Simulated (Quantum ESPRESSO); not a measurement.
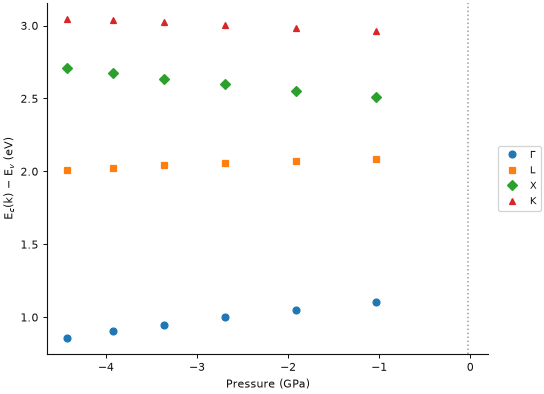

Lowest conduction level at each named k point, counted from the valence-band top at Γ. One run is left out (dotted line).

System: zincblende CuI, space group F-43m, 2 atoms in the primitive cell. The cell is scaled uniformly. Method: PBEsol, GBRV 1.5 PBEsol, no spin polarisation, no spin-orbit coupling, 8×8×8 k mesh, 762 eV cutoff, Fermi-Dirac smearing of 0.05 eV (Quantum ESPRESSO 7.5).

```
pressure  Γ (eV)  L (eV)  X (eV)  K (eV)  volume (Å³/atom)
−4.4 GPa    0.86    2.01    2.71    3.05             29.53
−3.9 GPa    0.90    2.03    2.67    3.04             28.97
−3.4 GPa    0.95    2.04    2.64    3.02             28.42
−2.7 GPa    1.00    2.06    2.60    3.01             27.86
−1.9 GPa    1.05    2.07    2.55    2.99             27.30
−1.0 GPa    1.10    2.09    2.51    2.96             26.75
```

### What does the missing run, at 0.0 GPa, give?

Fits through the other points give 1.18 eV at Γ, 2.11 eV at L, 2.45 eV at X and 2.94 eV at K (straight lines). The run itself gives 1.16, 2.10, 2.47 and 2.94 eV, within 0.02 eV of the estimates.

### Which of these conduction levels is lowest, and does that change?

The lowest is the one at Γ, over the whole range, so among these points the gap stays direct.

Spin-orbit coupling is left out, which matters for I. LDA, GGA and most meta-GGA functionals understate gaps.

Timing: 7 timed runs behind this (PBEsol single point; inputs of 2 atoms) took 28 to 44 s of wall time each (median 37 s), on 2 MPI ranks of Arm Neoverse V2. The hosts were shared with other jobs.
